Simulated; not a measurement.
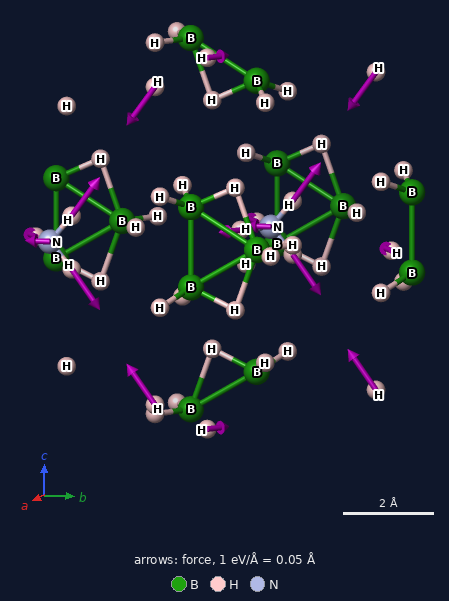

Starting geometry of crystalline B3H12N (set up in Cmcm) with the computed forces as purple arrows. A ball-and-stick model of the atoms within 5.0 Å of the atom that moves most (axes of the conventional cell (2 times the calculation's cell)), seen slightly off an axis. Lengths and directions refer to the drawn axes.

Computed with DFT, PBE, plane-wave PAW, default files, scalar-relativistic. Settings: plane-wave cutoff 420 eV; k-point mesh 5 × 5 × 4; occupations fermi dirac; smearing width 0.05 eV; no spin polarisation; atoms relaxed in a fixed cell; force threshold 0.02 eV/Å; at most 60 steps.

> Is this structure relaxed? If not, where do the atoms go?

It isn't relaxed: the largest force vector, on H atoms, is 22.38 eV/Å. The final displacements follow the starting forces only in part (cosine between the two patterns 0.59). The largest moves, 0.31 Å, are those of H atoms. By element the largest moves are H 0.31 Å, N 0.18 Å, B 0.15 Å. The lattice vectors keep their values. Near-neighbour distances that change, for instance: H–N 0.786 → 1.032 Å, H–N 0.851 → 1.032 Å, B–H 1.135 → 1.266 Å, B–H 1.080 → 1.208 Å. Among the angles between lasting bonds that change: H–N–H 100.4° → 110.7°, H–B–H 140.2° → 150.3°, B–B–H 100.7° → 105.6°. The space group stays Cmcm (No. 63). After 7 accepted moves (8 points after the start) the energy has fallen by 15.393 eV per cell of the calculation. Largest force component: 18 eV/Å at the start, 0.012 eV/Å at the end. 1 step only repeated the SCF at the same geometry.

Timing: the run behind this (32 atoms in its input) needed 2.7 min of wall time on one thread of AMD EPYC 7R43 (Zen 3), with a peak memory of 0.79 GiB. Command: `dft run input.yaml --threads 1 --pin off --max-ram 2560MiB --backend cpu --events-out ev --progress --plain --runs-dir out`. The host was shared with other jobs. The program was a development build.
